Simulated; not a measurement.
# Geometry relaxation, with input and output: TiGa (part 1 of 2)

- system: TiGa (8 atoms in the cell)
- method: DFT PBE, scalar-relativistic, plane waves, PAW, no spin polarisation

The structure derives from a Materials Project entry. It belongs to a series of runs on one base structure; here: 4 of 4 Al sites taken by Ga, cell and atoms relaxed. Figures and captions count atoms from 1; the log counts them from 0 in places.

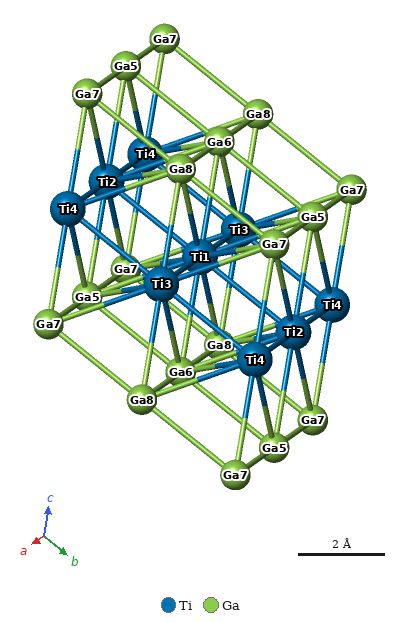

**Figure 1.** The structure as given in the input (ball-and-stick view of the cell of the calculation, seen slightly off an axis; atoms are numbered from 1 in the order of the input). Near neighbours in the crystal (not all of them lie inside the picture): Ti has 8 Ga at 2.81 Å and 4 Ti at 2.82 Å; Ga has 4 Ga at 2.82 Å and 8 Ti at 2.81 Å.

**The input**
```yaml
crystal:
  lattice:
    - [5.6301409791, 0.0, 0.0]
    - [0.0, 5.6301409791, 0.0]
    - [-2.8150704895, -2.8150704895, 3.9764889344]
  atoms:
    - { symbol: Ti, position: [0.5, 0.5, 0.5] }
    - { symbol: Ti, position: [0.5, 0.0, 0.5] }
    - { symbol: Ti, position: [0.0, 0.5, 0.5] }
    - { symbol: Ti, position: [0.0, 0.0, 0.5] }
    - { symbol: Ga, position: [0.5, 0.0, 0.0] }
    - { symbol: Ga, position: [0.5, 0.5, 0.0] }
    - { symbol: Ga, position: [0.0, 0.0, 0.0] }
    - { symbol: Ga, position: [0.0, 0.5, 0.0] }
basis:
  ecutwfc: 420
kpoints:
  mp_grid: { grid: [10, 10, 10] }
hamiltonian:
  xc: pbe
scf:
  occupations: { method: gaussian, width: 0.1 }
output:
  forces: true
  stress: true
  eigenvalues: true
relax:
  adjacent_minimum: "off"
  f_tol: 0.015
  max_steps: 60
  cell: { stress_tol: 0.15 }
```

Machine: 1 thread of Intel Xeon (Granite Rapids), 128 GiB of memory available, shared host.

Launch command:
```bash
dft run input.yaml --threads 1 --pin off --max-ram 2560MiB --backend cpu --events-out ev --progress --plain --runs-dir out
```

**Output**
```
Engine: dft, x86_64-unknown-linux-gnu
Pseudopotentials: kind: paw
Pseudopotential: Ti, paw, valence charge 12, recommended cutoff 420 eV (normal), Ti.paw
Pseudopotential: Ga, paw, valence charge 13, recommended cutoff 420 eV (normal), Ga.paw
Functional definition: PBE
  parameter kappa = 0.804
  parameter beta = 0.06672455060314922
  exchange = pbe_x(kappa = kappa, mu = beta*pi^2/3)
  correlation = pbe_c(beta = beta)
Crystal: 8 atoms, lattice volume = 126.049 Å³
Basis set: ecut = 420 eV, 2445 PW (Γ), exchange–correlation on 80×80×80 points (8 copies of the dense FFT grid, shifted against one another)
Bands: 60, of which v1, the nominal top of the filled ones, is band 50 counted from 1 (49 counted from 0)
Symmetry: 64 space group operations
Space group: P4/mmm (ITA 123), of the structure as read, at distance tolerance 5.0e-5 Å
k-points: 102 of 1000
Non-local potential: Ti, projectors of the file, l = 0: 3, l = 1: 2, l = 2: 3, l = 3: 1
Non-local potential: Ga, projectors of the file, l = 0: 2, l = 1: 2, l = 2: 3, l = 3: 1
PAW form: soft (Blöchl's): semilocal exchange-correlation on the pseudo side does not see the compensation charge
PAW one-centre angular grid: Ti, 590 points (default); XC on 64 Gauss nodes
PAW one-centre angular grid: Ga, 590 points (default); XC on 64 Gauss nodes
Initial density: superposition of atomic densities (neutral atoms: chi_scale 0, normalization atom), corrected by the library's trained network
Initial wavefunctions: pseudopotential atomic-orbital guess
Functional: x = pbe(κ = 0.804, μ = 0.2195149727645171), c = pbe(β = 0.06672455060314922)
SCF iter   1: F=—  HF=-25134.515020 eV  |F-HF|=—  |Δ(HF+E_count)|=         —  Δρ=3.04e-3  dr2=4.06e-3  ethr=1.77e-3  ⟨swp⟩=5.8  Hψ=23772  notcnv=0
preconditioner: auto → Kerker (q_TF=auto, 2.625 Å⁻¹)  [metal: Δε(μ)=0.010 eV  Ē_g=11.268 eV  σ=0.100 eV  W_gap=0.06  n_scr=50 (ndim 8)  ℏωp=27.3 eV  f_vac=0.000  D(μ)=5.35/eV (n_scr^D=58)]
SCF iter   2: F=—  HF=-25134.515766 eV  |F-HF|=—  |Δ(HF+E_count)|=   7.46e-4  Δρ=1.82e-3  dr2=1.62e-3  ethr=4.06e-6  ⟨swp⟩=1.4  Hψ=7120  notcnv=0
SCF iter   3: F=—  HF=-25134.516365 eV  |F-HF|=—  |Δ(HF+E_count)|=   5.99e-4  Δρ=3.12e-4  dr2=9.63e-5  ethr=1.62e-6  ⟨swp⟩=3.0  Hψ=10725  notcnv=0
SCF iter   4: F=—  HF=-25134.516283 eV  |F-HF|=—  |Δ(HF+E_count)|=   8.14e-5  Δρ=1.37e-4  dr2=1.58e-5  ethr=9.63e-8  ⟨swp⟩=2.0  Hψ=9207  notcnv=0
SCF iter   5: F=—  HF=-25134.516288 eV  |F-HF|=—  |Δ(HF+E_count)|=   4.35e-6  Δρ=4.08e-5  dr2=1.75e-6  ethr=1.58e-8  ⟨swp⟩=2.0  Hψ=9293  notcnv=0
SCF iter   6: F=—  HF=-25134.516287 eV  |F-HF|=—  |Δ(HF+E_count)|=   4.74e-7  Δρ=1.38e-5  dr2=1.45e-7  ethr=1.75e-9  ⟨swp⟩=2.0  Hψ=10401  notcnv=0
SCF iter   7: F=-25134.516287 eV  HF=-25134.516287 eV  |F-HF|=1.09e-11  |Δ(HF+E_count)|=   1.57e-8  Δρ=2.88e-6  dr2=6.99e-9  ethr=1.00e-10  ⟨swp⟩=7.4  Hψ=19863  notcnv=0
SCF 1 converged in 7 iterations: F = -25134.516287 eV  dr2 = 6.99e-9
  greatest PAW one-centre occupation: 0.999 electrons in one spin orbital (limit 2), on the Ti atom at site 3 (counted from 0), in its partial waves of l = 0
relax step   1: F+E_penalty+E_count = -25134.51628726 eV  Δ(F+E_penalty+E_count) = +0.000e0 eV  max|allowed force component| = 4.556e-29 eV/Å  Δτ_max = 0.0000 Å  P = +0.004 GPa  Ω = 126.049 Å³  (7 SCF iters, dr2 threshold 1.00e-7 eV, accepted)
Crystal: 8 atoms, lattice volume = 126.056 Å³
Initial density: handed on by an earlier stage of this run
Initial wavefunctions: those handed on with the density
iter 1 solved again at ethr=1.54e-8 eV; its pass at ethr=3.10e-3 eV (dr2=1.54e-5 eV) is discarded
SCF iter   1: F=—  HF=-25134.516442 eV  |F-HF|=—  |Δ(HF+E_count)|=         —  Δρ=1.40e-4  dr2=1.77e-5  ethr=1.54e-8  ⟨swp⟩=3.1  Hψ=25902  notcnv=0
preconditioner: auto → Kerker (q_TF=auto, 2.625 Å⁻¹)  [metal: Δε(μ)=0.011 eV  Ē_g=11.269 eV  σ=0.100 eV  W_gap=0.06  n_scr=50 (ndim 8)  ℏωp=27.3 eV  f_vac=0.000  D(μ)=5.37/eV (n_scr^D=58)]
SCF iter   2: F=—  HF=-25134.516441 eV  |F-HF|=—  |Δ(HF+E_count)|=   6.74e-7  Δρ=8.01e-5  dr2=6.97e-6  ethr=1.54e-8  ⟨swp⟩=1.8  Hψ=6365  notcnv=0
SCF iter   3: F=—  HF=-25134.516440 eV  |F-HF|=—  |Δ(HF+E_count)|=   1.21e-6  Δρ=1.52e-5  dr2=3.78e-7  ethr=6.97e-9  ⟨swp⟩=2.0  Hψ=7531  notcnv=0
SCF iter   4: F=—  HF=-25134.516439 eV  |F-HF|=—  |Δ(HF+E_count)|=   1.66e-7  Δρ=9.23e-6  dr2=1.06e-7  ethr=3.78e-10  ⟨swp⟩=2.0  Hψ=9614  notcnv=0
iter 5 did not close the SCF: its close was put off for the readings that it lacked (scf_convergence_deferred on its scf_iter line)
SCF iter   5: F=-25134.516439 eV  HF=-25134.516439 eV  |F-HF|=7.33e-9  |Δ(HF+E_count)|=   4.45e-8  Δρ=3.15e-6  dr2=1.46e-8  ethr=1.06e-10  ⟨swp⟩=2.0  Hψ=9372  notcnv=0
SCF iter   6: F=-25134.516439 eV  HF=-25134.516439 eV  |F-HF|=1.64e-10  |Δ(HF+E_count)|=   3.23e-9  Δρ=1.11e-6  dr2=1.28e-9  ethr=1.46e-11  ⟨swp⟩=2.1  Hψ=18233  notcnv=0
SCF 2 converged in 6 iterations: F = -25134.516439 eV  dr2 = 1.28e-9
relax step   2: F+E_penalty+E_count = -25134.51643945 eV  Δ(F+E_penalty+E_count) = -1.522e-4 eV  max|allowed force component| = 4.029e-29 eV/Å  Δτ_max = 0.0000 Å  P = +0.004 GPa  Ω = 126.056 Å³  energy of the carried Pulay correction = -5.304e-6 eV  (6 SCF iters, dr2 threshold 6.45e-8 eV, accepted)
Initial wavefunctions: pseudopotential atomic-orbital guess (no wavefunctions were taken with the density)
iter 1 solved again at ethr=7.30e-9 eV; its pass at ethr=3.10e-3 eV (dr2=7.30e-6 eV) is discarded
SCF iter   1: F=—  HF=-25134.516448 eV  |F-HF|=—  |Δ(HF+E_count)|=         —  Δρ=2.02e-6  dr2=1.81e-9  ethr=7.30e-9  ⟨swp⟩=3.5  Hψ=40619  notcnv=0
preconditioner: auto → Kerker (q_TF=auto, 2.625 Å⁻¹)  [metal: Δε(μ)=0.010 eV  Ē_g=11.269 eV  σ=0.100 eV  W_gap=0.06  n_scr=50 (ndim 8)  ℏωp=27.3 eV  f_vac=0.000  D(μ)=5.37/eV (n_scr^D=58)]
SCF iter   2: F=—  HF=-25134.516450 eV  |F-HF|=—  |Δ(HF+E_count)|=   1.25e-6  Δρ=1.13e-6  dr2=7.73e-10  ethr=1.81e-12  ⟨swp⟩=2.4  Hψ=11471  notcnv=0
iter 3 did not close the SCF: its close was put off for the readings that it lacked (scf_convergence_deferred on its scf_iter line)
SCF iter   3: F=-25134.516450 eV  HF=-25134.516450 eV  |F-HF|=3.64e-11  |Δ(HF+E_count)|=  4.44e-10  Δρ=2.43e-7  dr2=9.03e-11  ethr=1.00e-12  ⟨swp⟩=2.0  Hψ=7437  notcnv=0
iter 4 did not close the SCF: its close was put off for the readings that it lacked (scf_convergence_deferred on its scf_iter line)
SCF iter   4: F=-25134.516450 eV  HF=-25134.516450 eV  |F-HF|=0.00e0  |Δ(HF+E_count)|=  1.82e-11  Δρ=8.83e-8  dr2=1.22e-11  ethr=1.00e-12  ⟨swp⟩=1.0  Hψ=6120  notcnv=0
iter 5 did not close the SCF: its close was put off for the readings that it lacked (scf_convergence_deferred on its scf_iter line)
SCF iter   5: F=-25134.516450 eV  HF=-25134.516450 eV  |F-HF|=0.00e0  |Δ(HF+E_count)|=  3.64e-12  Δρ=3.12e-8  dr2=8.93e-13  ethr=1.00e-12  ⟨swp⟩=1.0  Hψ=6120  notcnv=0
iter 6 did not close the SCF: its close was put off for the readings that it lacked (scf_convergence_deferred on its scf_iter line)
SCF iter   6: F=-25134.516450 eV  HF=-25134.516450 eV  |F-HF|=3.64e-12  |Δ(HF+E_count)|=  3.64e-12  Δρ=1.50e-8  dr2=2.04e-13  ethr=1.00e-12  ⟨swp⟩=1.0  Hψ=6120  notcnv=0
SCF iter   7: F=-25134.516450 eV  HF=-25134.516450 eV  |F-HF|=3.64e-12  |Δ(HF+E_count)|=  3.64e-12  Δρ=5.66e-9  dr2=2.90e-14  ethr=1.00e-12  ⟨swp⟩=1.7  Hψ=13155  notcnv=0
SCF 3 converged in 7 iterations: F = -25134.516450 eV  dr2 = 2.90e-14
relax step   3: F+E_penalty+E_count = -25134.51644953 eV  Δ(F+E_penalty+E_count) = -1.008e-5 eV  max|allowed force component| = 4.462e-29 eV/Å  Δτ_max = 0.0000 Å  P = +0.004 GPa  Ω = 126.056 Å³  stress off target by 1.85e-2 GPa  SCF on the basis re-selected at this cell (its energy is not comparable with the rows above)  (7 SCF iters)
```

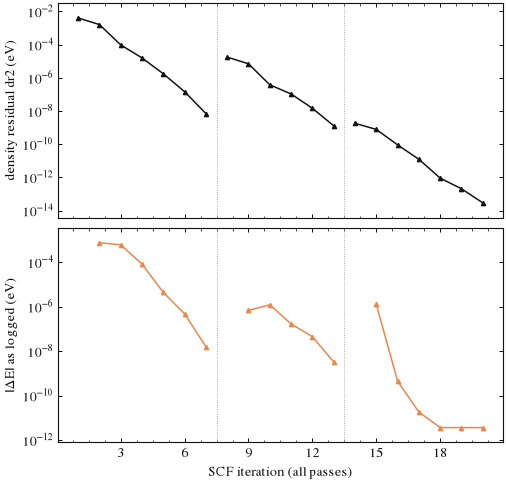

**Figure 2.** Convergence of the self-consistent field: density residual dr2 and size of the energy change against the SCF iteration. The dotted lines part the SCF passes of the relaxation: geometry steps, rejected trials and re-solves on a re-selected basis. The passes take 7, 6 and 7 iterations.

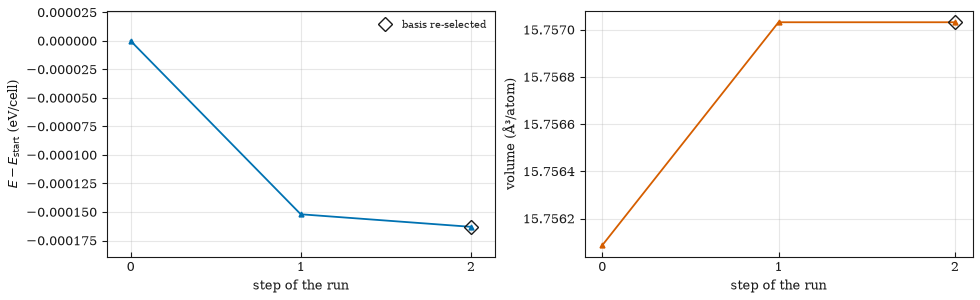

**Figure 3.** Progress of the relaxation, step by step (the first geometry is step 0 here and step 1 in the log). The atoms keep their places relative to the cell (all moves are under 0.005 Å). The space group stays P4/mmm (No. 123). The energy falls by 0.2 meV per cell of the calculation in 1 geometry step. All forces vanish by symmetry, so only the cell relaxes. The pressure goes from 0.00 to 0.00 GPa. A last SCF at the same geometry on a re-selected plane-wave basis shifts the energy by next to nothing (0.0 meV per cell of the calculation). (Atoms are counted from 1 in the order of the input.)

```
basis re-selected at this cell: Δ(F+E_penalty+E_count) = -1.008e-5 eV, ΔP = -0.000 GPa vs the last step (what re-selecting the basis moved, of the pressure what is left beyond the Pulay correction that the steps carried, after the strain that the cell walked since its last selection, with what the two solves' SCF thresholds leave and, on support functions, any second-order correction that the steps lacked; it is no measure of the basis error at this ecutwfc). This SCF's stress stands 1.85e-2 GPa from its target on what of the cell is left free (relax.cell.stress_tol is 1.50e-1 GPa) and its largest allowed force component is 4.46e-29 eV/Å (relax.f_tol is 1.50e-2 eV/Å): within both
SCF converged after 7 iterations
Free energy (F): -25134.516450 eV
Harris-Foulkes:  -25134.516450 eV  (|F-HF|=3.64e-12)
Internal energy: -25134.489598 eV  (E = F + TS)
E sigma→0 (E₀):  -25134.503024 eV
Entropy (-TS):   -0.026851 eV (-3.356 meV/atom)
Fermi energy:    13.512385 eV
--- Per-component energies (eV) ---
  E_band       = -564.945851
  E_kinetic    = 1560.908633
  E_local      = -9659.712318  (includes V_loc(G=0)·N_el)
  E_nonlocal   = 1726.291532
  E_hartree    = 4426.563544
  E_xc         = -672.130094
  E_vxc        = -727.757745  (∫ρ·V_xc dr)
  E_paw        = -12139.792655  (= ΣΔE_a)
  E_vpaw       = -2317.803260  (= ΣTr[D̂ρ^β])
  E_aug_tail   = 0.000218  (compensation charges beyond the density's cutoff)
  E_ewald      = -10376.618458
  E_smearing   = -0.026851  (= −TS)
  E_closure    = -0.000000  (closes the sum)
  Σ components = -25134.516450   (vs F -25134.516450, Δ=0.00e0)
```

Timing: the PBE cell relaxation behind this (8 atoms in its input) took 67 s of wall time on one thread of Intel Xeon 6975P-C (Granite Rapids). The machine was shared, so the time is rough. The program was a development build.
